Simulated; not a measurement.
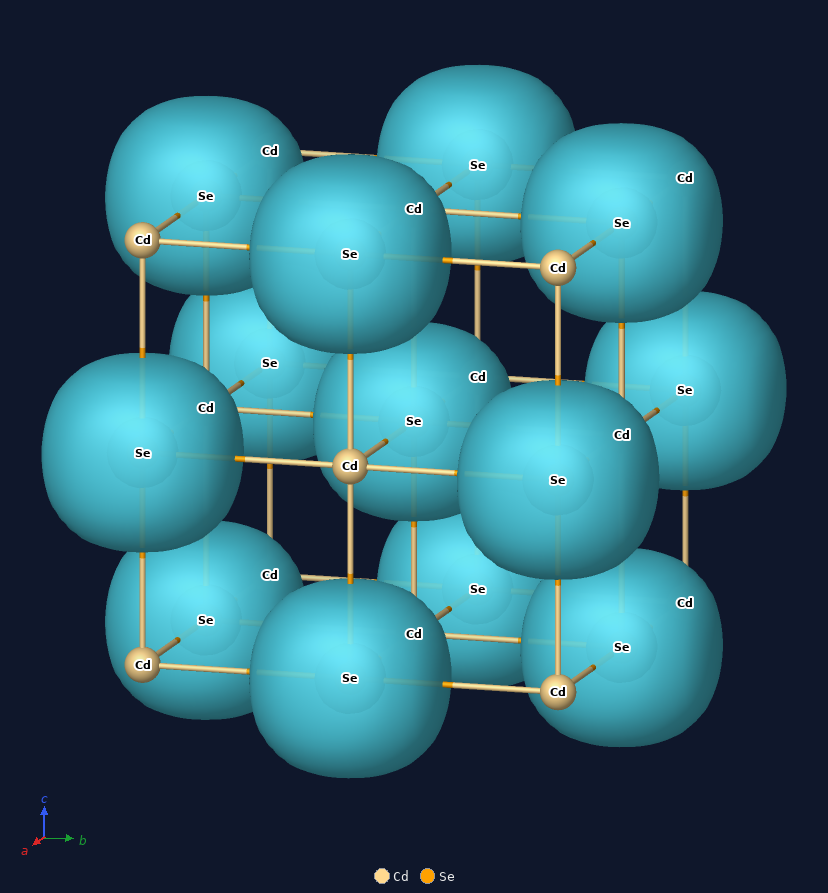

Figure 1: CdSe. Isosurface of the ELF at 0.55 (cyan), seen slightly off an axis. Core shells and regions of very low density are left out. Sticks mark near contacts.

Space group Fm-3m; a cell that goes back to a database of computed crystals (as listed there, or changed since), not necessarily the ambient phase.

Method: Kohn-Sham DFT of a periodic cell, PBE, built-in PAW.

In a PAW calculation such maps are meaningful between the atoms, not at the nuclei.

Identify the bonds, lone pairs and shells in this picture.

At this value the surface marks out four regions wrapped around Se (the valence shell of each), counted in one cell of 8 atoms. Regions shared between cells count once. Profiles from the grid: Cd–Se (2.89 Å): the ELF is about 0.30 at the midpoint and 0.15 at its lowest between the atoms.

Metal or insulator at this level of theory?

It is metallic or semimetallic at this level of theory: no gap opens.

Run time: a run of the PBE single point behind this (2 atoms in its input) took 1.8 s of wall time on one thread of Intel Xeon at 2.3 GHz, with a peak memory of 0.36 GiB. The host was shared with other jobs. The program was a development build.
